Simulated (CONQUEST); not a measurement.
**Geometry relaxation, with input and output: TiS₂ (part 1 of 2)**

- system: TiS₂ (6 atoms in the cell)
- method: Kohn-Sham DFT of a periodic cell, OLYP, PseudoDojo NC PBE, no spin polarisation (CONQUEST 1.3)

The structure derives from an entry of the Crystallography Open Database. It belongs to a series of runs on one base structure; here: volume scaled by 0.92.

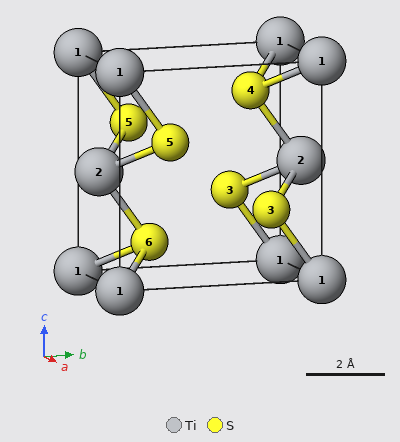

**Figure 1.** The input geometry (ball-and-stick view of the cell of the calculation, seen slightly off an axis; atoms are numbered from 1 in the order of the input). Near neighbours in the crystal (not all of them lie inside the picture): Ti has 6 S at 2.36 Å; S has 3 Ti at 2.36 Å.

Summary:

```tsv
quantity	value
outcome	converged
space group (tolerance 0.01 Å)	P-3m1 (164)
electrons treated	48
free energy	−4440.7409 eV
Fermi energy	−6.143 eV
gap on the k-point mesh	none (metallic)
pressure	6.69 GPa
final volume	105.65 Å³
largest force (length of the vector) at the end	0.019 eV/Å
final cell	a = 3.318 Å, b = 5.539 Å, c = 5.748 Å, α = 90.00°, β = 90.00°, γ = 90.00°
hardware	1 thread of Intel Xeon (Sapphire Rapids), 64 GiB of memory available, shared host
```

Further notes kept with the run: read_and_write: Functional in input file differs to pseudopotential but proceeding: -110131 101. Points of doubt noted for this run: potential of other functional; small atomic basis. The cell is under a pressure of 6.7 GPa at this level, so it is not at its volume of zero pressure.

Input file:
```
IO.Title TiS2
IO.Coordinates coords.dat
IO.FractionalAtomicCoords T
IO.Iprint 2
IO.Iprint_init 1
General.NumberOfSpecies 2
General.PseudopotentialType hamann
General.FunctionalType -110131
General.DifferentFunctional T
AtomMove.TypeOfRun sqnm
AtomMove.FullStress T
Grid.GridCutoff 150
DM.SolutionMethod diagon
Diag.MPMesh T
Diag.GammaCentred T
Diag.MPMeshX 5
Diag.MPMeshY 3
Diag.MPMeshZ 3
Diag.kT 0.00367493
minE.SCTolerance 1e-6
SC.MaxIters 100
IO.AtomChargeOutput T
AtomMove.NumSteps 30
AtomMove.WriteExtXYZ T
AtomMove.OutputFreq 1
AtomMove.WriteXSF F
AtomMove.MaxForceTol 5e-4
%block ChemicalSpeciesLabel
1 47.880 Ti
2 32.070 S
%endblock
```

Launched with:
```bash
Conquest
```

Output:
```
Simulation cell dimensions:     6.2710 a0 x    10.4670 a0 x    10.8617 a0

      Atomic coordinates (a0)
         Atom         X         Y         Z  Species
            1    0.0000    0.0000    0.0000        1
            2    3.1355    0.0000    5.4308        1
            3    0.0000    7.8502    3.6206        2
            4    3.1355    7.8502    9.0514        2
            5    0.0000    2.6167    7.2411        2
            6    3.1355    2.6167    1.8103        2

         Monkhorst-Pack mesh:   5 x   3 x   3 gamma-centred
        This calculation includes non-local pseudopotentials,
         with a maximum core radius of      8.22691935

    Job title: TiS2
    Job to be run: SQNM atomic relaxation

    Ground state search:
      Support functions represented with PAO basis
      1:1 PAO to SF mapping
      Non-spin-polarised electrons
      Solving for the K matrix using diagonalisation
      Using Fermi-Dirac smearing

    Integration grid size:     36 x   60 x   60

    Integration grid spacing:  0.174 a0 x 0.174 a0 x 0.181 a0

    Number of species:  2
    --------------------------------------------------------
    |   #  mass (au)  Charge (e)  SF Rad (a0)  NSF  Label  |
    --------------------------------------------------------
    |   1     47.880      12.000        8.508   13  Ti     |
    |   2     32.070       6.000        6.336    9  S      |
    --------------------------------------------------------
          SCF tolerance:                 0.00000100
          SCF iterations:               100

    LibXC version:  6. 2. 2
    Using the GGA functional Handy & Cohen OPTX 01
    Using the GGA functional Lee, Yang & Parr

           radial cut-off to be used is taken to be max PAO cut-off radius for this species:    8.226919

           greatest ang. mom. for making density from PAOs:  2

           radial cut-off to be used is taken to be max PAO cut-off radius for this species:    6.083497

           greatest ang. mom. for making density from PAOs:  2
    Minimum blocs/proc is     2025. Maximum blocs/proc is     2025
    set_atom_dens: In set_atomic_density, electrons :      48.000000000000
 matrix_size & matrix_size_padH =           62          62

    Screened ion int: energy:    -124.274947884895 Ha

    sqnm: starting SQNM atomic relaxation
    sqnm: Tolerance:   0.0005 Ha/a0 Maximum steps:   30
      PulayMixSC: Starting Pulay mixing, A_up =  0.500 A_dn =  0.500
      PulayMixSC: Spin non-polarised calculation.
          Harris-Foulkes Energy            :      -163.234123110678127 Ha
          Free Energy (E-TS)               :      -163.234455223716992 Ha
      PulayMixSC: Pulay iteration     1 residual:              0.38172E-02
          Harris-Foulkes Energy            :      -163.273618221712667 Ha
          Free Energy (E-TS)               :      -163.277391495609521 Ha
      PulayMixSC: Pulay iteration     2 residual:              0.64048E-02
          Harris-Foulkes Energy            :      -163.216361342976626 Ha
          Free Energy (E-TS)               :      -163.216982472872843 Ha
      PulayMixSC: Pulay iteration     3 residual:              0.27329E-02
          Harris-Foulkes Energy            :      -163.187845600866467 Ha
          Free Energy (E-TS)               :      -163.190325552391016 Ha
      PulayMixSC: Pulay iteration     4 residual:              0.49238E-03
          Harris-Foulkes Energy            :      -163.187755150809664 Ha
          Free Energy (E-TS)               :      -163.190346784916301 Ha
      PulayMixSC: Pulay iteration     5 residual:              0.21071E-03
          Harris-Foulkes Energy            :      -163.187761013948148 Ha
          Free Energy (E-TS)               :      -163.190240912020329 Ha
      PulayMixSC: Pulay iteration     6 residual:              0.37642E-04
          Harris-Foulkes Energy            :      -163.187743093797479 Ha
          Free Energy (E-TS)               :      -163.190237654284033 Ha
      PulayMixSC: Pulay iteration     7 residual:              0.76164E-05
          Harris-Foulkes Energy            :      -163.187740644545016 Ha
          Free Energy (E-TS)               :      -163.190237519624503 Ha
      PulayMixSC: Pulay iteration     8 residual:              0.54593E-06
      PulayMixSC: Reached SCF tolerance of  0.54593E-06 after      8 iterations
      | Number of electrons      =        48.000036
      | GS Energy as E-(1/2)TS   =      -163.188989082084760 Ha
      | Free Energy as E-TS      =      -163.190237519624503 Ha
      |* Harris-Foulkes energy   =      -163.187740644545016 Ha
      |* DFT total energy        =      -163.187740644233486 Ha

      force: Forces on atoms (Ha/a0)
      force:  Atom   X              Y              Z
      force:     1  -0.0000000000  -0.0000000000   0.0000000000
      force:     2  -0.0000000000  -0.0000000000  -0.0000000000
      force:     3  -0.0000000000  -0.0174427187  -0.0003861880
      force:     4  -0.0000000000  -0.0174427187  -0.0003861880
      force:     5   0.0000000000   0.0174427187   0.0003861880
      force:     6  -0.0000000000   0.0174427187   0.0003861880

      force: Maximum force :        0.01744272(Ha/a0) on atom         6 in y direction
      force: Force Residual:        0.01424541 Ha/a0
      force: Total stress:        -10.78119704     0.00000000     0.00000000 GPa
                             0.00000000   -13.11524204    -0.19520313
                             0.00000000    -0.19520313    -9.96145995
      force: Average pressure:     11.28596634 GPa

      get_E_and_F: Change in energy during last step of electronic optimisation:  0.24493E-05

    GeomOpt - Iter:    0 MaxF:   0.01744272 Ha/a0 E:    -163.18774064 Ha dE:     0.00000000 Ha

      back_lm: Initial energy is      -163.187741 Ha
      PulayMixSC: Starting Pulay mixing, A_up =  0.500 A_dn =  0.500
      PulayMixSC: Spin non-polarised calculation.
          Harris-Foulkes Energy            :      -163.188892264853195 Ha
          Free Energy (E-TS)               :      -163.191399336091536 Ha
      PulayMixSC: Pulay iteration     1 residual:              0.57576E-04
          Harris-Foulkes Energy            :      -163.189097045166903 Ha
          Free Energy (E-TS)               :      -163.191486626215436 Ha
      PulayMixSC: Pulay iteration     2 residual:              0.18902E-03
          Harris-Foulkes Energy            :      -163.188916903194269 Ha
          Free Energy (E-TS)               :      -163.191385462287116 Ha
[... 45 further cycles ...]
      PulayMixSC: Pulay iteration     4 residual:              0.93382E-05
          Harris-Foulkes Energy            :      -163.191840662059803 Ha
          Free Energy (E-TS)               :      -163.194214115973239 Ha
      PulayMixSC: Pulay iteration     5 residual:              0.33536E-05
          Harris-Foulkes Energy            :      -163.191840579153791 Ha
          Free Energy (E-TS)               :      -163.194214066671549 Ha
      PulayMixSC: Pulay iteration     6 residual:              0.18790E-05
          Harris-Foulkes Energy            :      -163.191839891501900 Ha
          Free Energy (E-TS)               :      -163.194213533312649 Ha
      PulayMixSC: Pulay iteration     7 residual:              0.38513E-06
      PulayMixSC: Reached SCF tolerance of  0.38513E-06 after      7 iterations
      | Number of electrons      =        48.000033
      | GS Energy as E-(1/2)TS   =      -163.193026712407288 Ha
      | Free Energy as E-TS      =      -163.194213533312649 Ha
      |* Harris-Foulkes energy   =      -163.191839891501900 Ha
      |* DFT total energy        =      -163.191839890754522 Ha
      get_E_and_F: Change in energy during last step of electronic optimisation:  0.68765E-06

      force: Forces on atoms (Ha/a0)
      force:  Atom   X              Y              Z
      force:     1   0.0000586594   0.0000251524  -0.0004981416
      force:     2   0.0000432982   0.0000302114  -0.0005199142
      force:     3  -0.0000232377  -0.0002576863  -0.0000193175
      force:     4  -0.0000152434  -0.0002573721  -0.0000152824
      force:     5  -0.0000236626   0.0002692519   0.0002376773
      force:     6  -0.0000159134   0.0002713198   0.0002527221

      force: Maximum force :        0.00051991(Ha/a0) on atom         2 in z direction
      force: Force Residual:        0.00039298 Ha/a0
      force: Total stress:         -7.16820462    -0.00089125     0.00046599 GPa
                            -0.00089125    -6.81912156    -0.10935603
                             0.00046598    -0.10935603    -6.26698496
      force: Average pressure:      6.75143705 GPa

      Simulation cell dimensions:     6.2710 a0 x    10.4670 a0 x    10.8617 a0

      Atomic coordinates (a0)
         Atom         X         Y         Z  Species
            1    6.2699    0.0001    0.0058        1
            2    3.1348   10.4670    5.4367        1
            3    6.2710    7.7394    3.6174        2
            4    3.1355    7.7394    9.0483        2
            5    6.2710    2.7276    7.2443        2
            6    3.1355    2.7276    1.8135        2
    sqnm: search direction has magnitude          0.00129833

    GeomOpt - Iter:    9 MaxF:   0.00051991 Ha/a0 E:    -163.19183989 Ha dE:    -0.00051649 Ha

    Force Residual:              0.00039298 Ha/a0
    Maximum force:               0.00051991 Ha/a0
    Force tolerance:             0.00050000 Ha/a0
    Energy change:              -0.00051649 Ha
      single_step: initial energy is      -163.191840 Ha
      PulayMixSC: Starting Pulay mixing, A_up =  0.500 A_dn =  0.500
      PulayMixSC: Spin non-polarised calculation.
          Harris-Foulkes Energy            :      -163.191843112055579 Ha
          Free Energy (E-TS)               :      -163.194215826372329 Ha
      PulayMixSC: Pulay iteration     1 residual:              0.56374E-05
          Harris-Foulkes Energy            :      -163.191848932727595 Ha
          Free Energy (E-TS)               :      -163.194217236516408 Ha
      PulayMixSC: Pulay iteration     2 residual:              0.17614E-04
          Harris-Foulkes Energy            :      -163.191844461828452 Ha
          Free Energy (E-TS)               :      -163.194215811233590 Ha
      PulayMixSC: Pulay iteration     3 residual:              0.24537E-05
          Harris-Foulkes Energy            :      -163.191844528487451 Ha
          Free Energy (E-TS)               :      -163.194216476282747 Ha
      PulayMixSC: Pulay iteration     4 residual:              0.18768E-05
          Harris-Foulkes Energy            :      -163.191844319933608 Ha
          Free Energy (E-TS)               :      -163.194216172520811 Ha
      PulayMixSC: Pulay iteration     5 residual:              0.12485E-05
          Harris-Foulkes Energy            :      -163.191844535456738 Ha
          Free Energy (E-TS)               :      -163.194216307928428 Ha
      PulayMixSC: Pulay iteration     6 residual:              0.17121E-06
      PulayMixSC: Reached SCF tolerance of  0.17121E-06 after      6 iterations
      | Number of electrons      =        48.000033
      | GS Energy as E-(1/2)TS   =      -163.193030421692583 Ha
      | Free Energy as E-TS      =      -163.194216307928428 Ha
      |* Harris-Foulkes energy   =      -163.191844535456738 Ha
      |* DFT total energy        =      -163.191844534567565 Ha
      get_E_and_F: Change in energy during last step of electronic optimisation: -0.21552E-06
```
